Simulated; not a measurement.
# Geometry relaxation, with input and output: MgO (part 2 of 4)

Continued. System: MgO (slab, 42 atoms in the cell). Method: DFT PBE, scalar-relativistic, plane waves, PAW, no spin polarisation; cutoff 420 eV, 2×6×1 k-mesh, Gaussian smearing of 0.05 eV. The structure derives from an entry of the Crystallography Open Database. The input holds or restrains some coordinates. It belongs to a series of runs on one base structure; here: stripe over 1.5 of 3 cells, two steps.

Log, continued
```
SCF iter   1: F=—  HF=-52369.039317 eV  |F-HF|=—  |Δ(HF+E_count)|=         —  Δρ=3.29e-5  dr2=8.87e-6  ethr=2.62e-9  p=-0.156 e·Å  D=-2.84e-2 V/Å  ΔV_dip=0.52 eV  dr2_dipole=1.38e-9  V_vac-E_F(+/−)=3.72/3.20 eV  ⟨swp⟩=1.0  Hψ=3936  notcnv=0
efield: sawtooth ramp at fractional position 0.7352 (handed on by an earlier solve), width 0.0400; the density the first Hamiltonian is built on has a dipole p = -0.156 e·Å; the dipole correction subtracts the counter field D = -2.84e-2 V/Å, which shifts the + side's vacuum level by +0.52 eV against the − side's; the planar-averaged density in the ramp window peaks in size at 7.1e-6 e/Å³
preconditioner: auto → Resta (q_TF=auto, 2.276 Å⁻¹)  ε∞=2.4  [insulator: Δε(μ)=3.081 eV  Ē_g=12.896 eV  σ=0.050 eV  W_gap=1.00  n_scr=214 (ndim 8)  ℏωp=15.2 eV  f_vac=0.542  D(μ)=0.00/eV (n_scr^D=0)  ε∞_Penn≈2.4  vacuum switching on, ρ_ref=1.2e-2 e/Å³]
SCF iter   2: F=—  HF=-52369.033529 eV  |F-HF|=—  |Δ(HF+E_count)|=   5.79e-3  Δρ=1.85e-5  dr2=2.47e-6  ethr=2.62e-9  p=-0.156 e·Å  D=-2.84e-2 V/Å  ΔV_dip=0.52 eV  dr2_dipole=1.46e-8  V_vac-E_F(+/−)=3.72/3.20 eV  ⟨swp⟩=3.0  Hψ=2747  notcnv=0
SCF iter   3: F=—  HF=-52369.033529 eV  |F-HF|=—  |Δ(HF+E_count)|=   3.91e-8  Δρ=8.53e-6  dr2=6.15e-7  ethr=7.35e-10  p=-0.156 e·Å  D=-2.84e-2 V/Å  ΔV_dip=0.52 eV  dr2_dipole=7.55e-9  V_vac-E_F(+/−)=3.72/3.20 eV  ⟨swp⟩=2.0  Hψ=1956  notcnv=0
SCF iter   4: F=—  HF=-52369.033529 eV  |F-HF|=—  |Δ(HF+E_count)|=   6.41e-7  Δρ=6.28e-6  dr2=2.56e-7  ethr=1.83e-10  p=-0.156 e·Å  D=-2.83e-2 V/Å  ΔV_dip=0.52 eV  dr2_dipole=4.19e-13  V_vac-E_F(+/−)=3.72/3.20 eV  ⟨swp⟩=2.4  Hψ=2717  notcnv=0
SCF iter   5: F=-52369.033529 eV  HF=-52369.033529 eV  |F-HF|=2.98e-10  |Δ(HF+E_count)|=   3.85e-8  Δρ=2.44e-6  dr2=2.63e-8  ethr=2.98e-11  p=-0.156 e·Å  D=-2.83e-2 V/Å  ΔV_dip=0.52 eV  dr2_dipole=6.49e-12  V_vac-E_F(+/−)=3.72/3.20 eV  ⟨swp⟩=11.0  Hψ=11840  notcnv=0
SCF 6 converged in 5 iterations: F = -52369.033529 eV  dr2 = 2.63e-8
  greatest PAW one-centre occupation: 1.000 electrons in one spin orbital (limit 2), on the Mg atom at site 12 (counted from 0), in its partial waves of l = 0
relax step   6: F+E_penalty+E_count = -52369.03352920 eV  Δ(F+E_penalty+E_count) = -3.490e-6 eV  max|allowed force component| = 1.139e-2 eV/Å  Δτ_max = 0.0000 Å  (5 SCF iters, accepted)
```

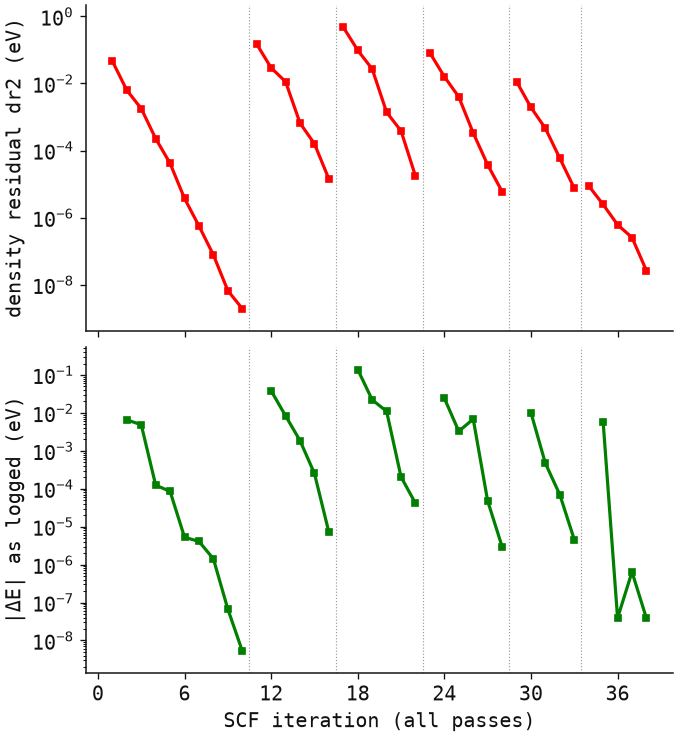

Fig. 1: Convergence of the self-consistent field: density residual dr2 and size of the energy change against the SCF iteration. The dotted lines part the SCF passes of the relaxation: geometry steps, rejected trials and re-solves on a re-selected basis. The 6 passes take 5 to 10 iterations each, 38 in all.

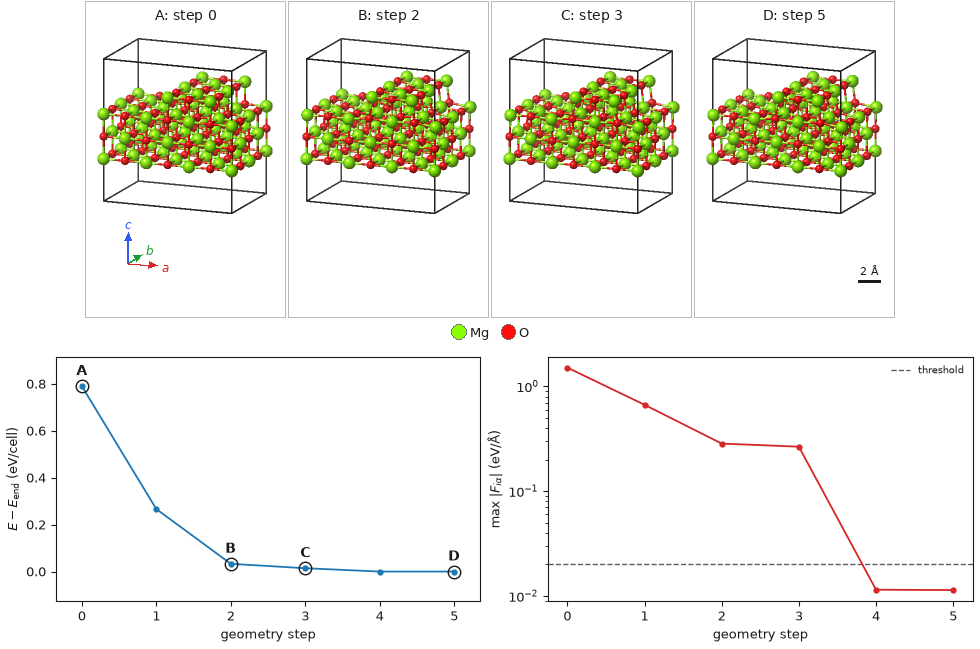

Fig. 2: Frames of the restrained relaxation (ball-and-stick view of the 1 × 2 repeat of the cell, with the vacuum cut short (origin shifted), seen slightly off an axis) above the curves, on which the letters mark them (the first geometry is step 0 here and step 1 in the log).

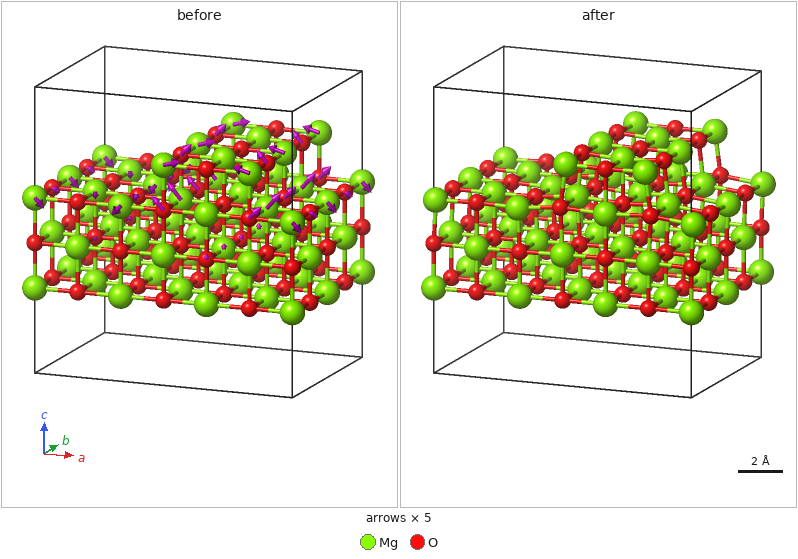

Fig. 3: Before (left) and after (right) the restrained relaxation, at one scale (ball-and-stick view of the 1 × 2 repeat of the cell, with the vacuum cut short (origin shifted), seen slightly off an axis). The pink arrows give the displacements, magnified 5 times. The largest moves, 0.21 Å, are those of Mg25 and Mg29. Largest moves by element: Mg 0.21 Å, O 0.17 Å. The cell stays as it was. Among the contacts that change: Mg37–O38 2.127 → 1.959 Å, Mg25–O26 2.127 → 2.268 Å, Mg27–O28 2.127 → 2.248 Å, Mg11–O32 2.127 → 2.229 Å. Among the angles that change: Mg35–O28–Mg37 90.0° → 103.9°, O30–Mg29–O42 90.0° → 102.0°, Mg3–O28–Mg37 180.0° → 169.1°. After 5 geometry steps the energy has fallen by 0.790 eV per cell of the calculation. Largest force component left free by the constraints: 1.5 eV/Å at the start, 0.011 eV/Å at the end. (Atoms are counted from 1 in the order of the input.)

```
WARN: The output density's exchange-correlation potential varies sharply where the density is thin. Do not read a vacuum level from v_tot or v_xc, or from such a field of the output density. On a cell that repeats whose density bears no net charge and no dipole along the vacuum's axis use v_es (v_loc + v_h of the components); under efield.dipole_correction with no amplitude use v_es + v_field, which holds any external_charges[].barrier, or the levels of the report's work_function block, which leave it out; under a non-zero efield.amplitude the vacuum is tilted and has no level; on a cell that repeats and bears such a dipole with no correction it is tilted too, and efield.dipole_correction with no amplitude gives each side of its ramp a level where efield: is served; in a cell that repeats whose density bears a net charge (total_charge, or a fill off its count) it is curved and has none; of a slab under crystal.periodic whose density bears no net charge use v_es, which has a level on each side, short of where the two are joined; of another it falls or rises all the way out and has none; of a slab beside external_charges read slab_vacuum_level instead, which it has where they leave it neutral. The grid or the basis barely resolves most such structure, and the values can differ between equally converged runs; as a rule a tighter scf.convergence.dr2_threshold does not remove it. Where the density itself ripples (under the LDA too) a higher basis.ecutwfc lessens it. The files hold the spikes' plane waves up to the density's cutoff. Files: v_tot_of_output_density and the like, and their columns of v_z.tsv (output.write_potential); v_xc_of_output_density and the like, and their columns of v_comp_z.tsv (output.write_potential_components). Measured: with its Gaussian average of σ = 0.25 Å subtracted twice, the exchange-correlation potential is over 0.1 eV at 747 of the grid points where the equally averaged density (valence and model cores) is under 1e-3 e/Å³, and 0.362 eV at the most among them, at an averaged density of 4.6e-7 e/Å³. The input density's (outcome.potential() and, of a run that writes arrays, v_tot and v_xc) is over 0.1 eV, so measured, at 764 points of its own thin density, 0.443 eV at the most. See output.write_potential in the manual, Limitations
SCF converged after 5 iterations
Free energy (F): -52369.033529 eV
Harris-Foulkes:  -52369.033529 eV  (|F-HF|=2.98e-10)
Internal energy: -52369.033529 eV  (E = F + TS)
E sigma→0 (E₀):  -52369.033529 eV
Fermi energy:    1.755503 eV
Dipole field:    D = -0.028322 V/Å  (p = -0.156161 e·Å, saw-weighted, corrected)
Work function:   Φ+ = 3.7184 eV   Φ− = 3.1976 eV
Levels:          The Fermi level and band energies are counted from a zero that moves with the ramp; work functions are not
--- Per-component energies (eV) ---
  E_band       = -8835.430734
  E_kinetic    = 5322.066946
  E_local      = -236053.504121  (includes V_loc(G=0)·N_el)
  E_nonlocal   = 2998.156457
  E_hartree    = 111516.058493
  E_xc         = -2192.236112
  E_vxc        = -2807.454950  (∫ρ·V_xc dr)
  E_paw        = -9453.098642  (= ΣΔE_a)
  E_vpaw       = -1322.612456  (= ΣTr[D̂ρ^β])
  E_aug_tail   = 0.051726  (compensation charges beyond the density's cutoff)
  E_efield     = 0.002211  (sawtooth field / dipole correction)
  E_vefield    = -4.211155  (∫n·V_field dr)
  E_ewald      = 75493.469513
  E_smearing   = -0.000000  (= −TS)
  E_closure    = -0.000000  (closes the sum)
  Σ components = -52369.033529   (vs F -52369.033529, Δ=0.00e0)
--- Forces (eV/Å), atoms counted from 1 ---
  atom   1  Mg     0.04596105     0.00000000     0.53088569
  atom   2  O      0.00000000     0.00000000    -0.28400809
  atom   3  Mg     0.00259741     0.00000000    -0.00777180
  atom   4  O      0.00000000     0.00000000     0.00739378
  atom   5  Mg     0.00000000     0.00000000    -0.01116915
  atom   6  O     -0.00890687     0.00000000    -0.00172814
  atom   7  Mg     0.00000000     0.00000000     0.51121556
  atom   8  O      0.06730019     0.00000000    -0.33381949
  atom   9  Mg    -0.04596105     0.00000000     0.53088569
  atom  10  O     -0.05863407     0.00000000    -0.51663850
  atom  11  Mg    -0.00259741     0.00000000    -0.00777180
  atom  12  O      0.00369345     0.00000000    -0.00242011
  atom  13  Mg    -0.00434974     0.00000000    -0.00601293
  atom  14  O      0.00890687     0.00000000    -0.00172814
  atom  15  Mg    -0.04094573     0.00000000     0.34131268
  atom  16  O     -0.06730019     0.00000000    -0.33381949
  atom  17  Mg     0.00000000     0.00000000     0.32570937
  atom  18  O      0.05863407     0.00000000    -0.51663850
  atom  19  Mg     0.00000000     0.00000000    -0.01013636
  atom  20  O     -0.00369345     0.00000000    -0.00242011
  atom  21  Mg     0.00434974     0.00000000    -0.00601293
  atom  22  O      0.00000000     0.00000000     0.00125441
  atom  23  Mg     0.04094573     0.00000000     0.34131268
  atom  24  O      0.00000000     0.00000000    -0.58140134
  atom  25  Mg     0.00307824     0.00000000     0.00153525
  atom  26  O      0.00000000     0.00000000     0.00345215
  atom  27  Mg     0.00000000     0.00000000     0.00754135
  atom  28  O     -0.00230157     0.00000000     0.00704234
  atom  29  Mg    -0.00307824     0.00000000     0.00153525
  atom  30  O      0.00199966     0.00000000     0.00241254
  atom  31  Mg    -0.00555680     0.00000000     0.00225415
  atom  32  O      0.00230157     0.00000000     0.00704234
  atom  33  Mg     0.00000000     0.00000000    -0.00119704
  atom  34  O     -0.00199966     0.00000000     0.00241254
  atom  35  Mg     0.00555680     0.00000000     0.00225415
  atom  36  O      0.00000000     0.00000000     0.00502706
  atom  37  Mg     0.00286546     0.00000000    -0.00694711
  atom  38  O      0.00000000     0.00000000    -0.01139397
  atom  39  Mg     0.00000000     0.00000000     0.00681942
  atom  40  O      0.00055658     0.00000000     0.00527109
  atom  41  Mg    -0.00286546     0.00000000    -0.00694711
  atom  42  O     -0.00055658     0.00000000     0.00527109
  max |Σ_I F_I| component: 1.41e-4 eV/Å
--- Band table (eV; the first three rows and the last of 8) ---
  k-point 0: bands = ["-73.0849", "-73.0849", "-72.8700", "-72.8166", "-72.8166", "-72.7889", "-72.7888", "-72.7424", "-72.5315", "-72.5315", "-72.5218", "-72.3837", "-72.3837", "-72.3488", "-72.1978", "-72.1628", "-72.1628", "-72.1264", "-72.0744", "-72.0744", "-72.0490", "-39.9080", "-39.9071", "-39.8585", "-39.8570", "-39.7591", "-39.7586", "-39.7047", "-39.6466", "-39.6465", "-39.6168", "-39.6167", "-39.5927", "-39.5905", "-39.5666", "-39.5410", "-39.5405", "-39.5384", "-39.5382", "-39.5129",
      "-39.5117", "-39.5113", "-39.5092", "-39.4653", "-39.4647", "-39.3605", "-39.3605", "-39.3139", "-39.2743", "-39.2611", "-39.2602", "-39.2598", "-39.2579", "-39.2566", "-39.1794", "-39.1552", "-39.1551", "-39.1447", "-39.1446", "-39.1322", "-39.1317", "-39.0882", "-39.0597", "-38.9686", "-38.9588", "-38.9519", "-38.9343", "-38.9342", "-38.9218", "-38.9199", "-38.9151", "-38.9147", "-38.8959", "-38.8826", "-38.8808", "-38.8719", "-38.8463", "-38.8452", "-38.8372", "-38.8354",
      "-38.8246", "-38.8243", "-38.8106", "-38.7465", "-16.6753", "-16.3793", "-16.3609", "-16.1525", "-15.9823", "-15.8609", "-15.7631", "-15.6815", "-15.6686", "-15.6228", "-15.4707", "-15.4371", "-15.4244", "-15.3480", "-15.2933", "-15.2855", "-15.2350", "-15.1638", "-15.0939", "-14.7532", "-14.7007", "-3.4472", "-3.4325", "-3.3053", "-3.1697", "-3.0960", "-3.0937", "-3.0111", "-2.9862", "-2.9315", "-2.9314", "-2.8650", "-2.7359", "-2.6798", "-2.5499", "-2.4677",
      "-2.2852", "-2.2547", "-2.2157", "-2.1906", "-2.1518", "-1.8577", "-1.8283", "-1.7567", "-1.7233", "-1.7107", "-1.7044", "-1.5077", "-1.4952", "-1.4884", "-1.4340", "-1.3865", "-1.3705", "-1.3635", "-1.2558", "-1.1901", "-1.0935", "-1.0250", "-1.0102", "-1.0079", "-0.9008", "-0.8557", "-0.8547", "-0.7863", "-0.7257", "-0.6193", "-0.5723", "-0.5688", "-0.5018", "-0.4827", "-0.4346", "-0.4057", "-0.3923", "-0.3634", "-0.2940", "-0.1909",
      "-0.1879", "-0.1244", "-0.1018", "-0.0090", "0.0119", "0.0385", "0.0985", "0.2082", "3.2953", "3.7309", "4.3352", "4.4917", "4.5092", "4.7961", "5.2692", "5.9809", "6.0937", "6.1784", "6.3296", "6.6419", "6.7106", "6.7143", "6.7716", "7.3515", "7.4236", "7.5706", "7.6489", "8.0838", "8.2508", "8.4030", "8.6023", "8.6254", "9.0263", "9.0320", "9.1015", "9.1361", "9.3853", "9.4808", "9.6581", "9.7184",
      "9.7435", "9.7551", "9.7936", "9.8083", "10.1240", "10.2983", "10.3677", "10.3939", "10.4034", "10.4682"]
```

A run of the PBE relaxation behind this (42 atoms in its input) took 3.5 min of wall time on 4 threads of Intel Xeon Platinum 8488C (Sapphire Rapids), with a peak memory of 4.2 GiB. The command was `dft run input.yaml --threads 4 --pin off --max-ram 11264MiB --backend cpu --events-out ev --progress --plain --runs-dir out`. The host was shared, so the time is rough. The program was a development build.
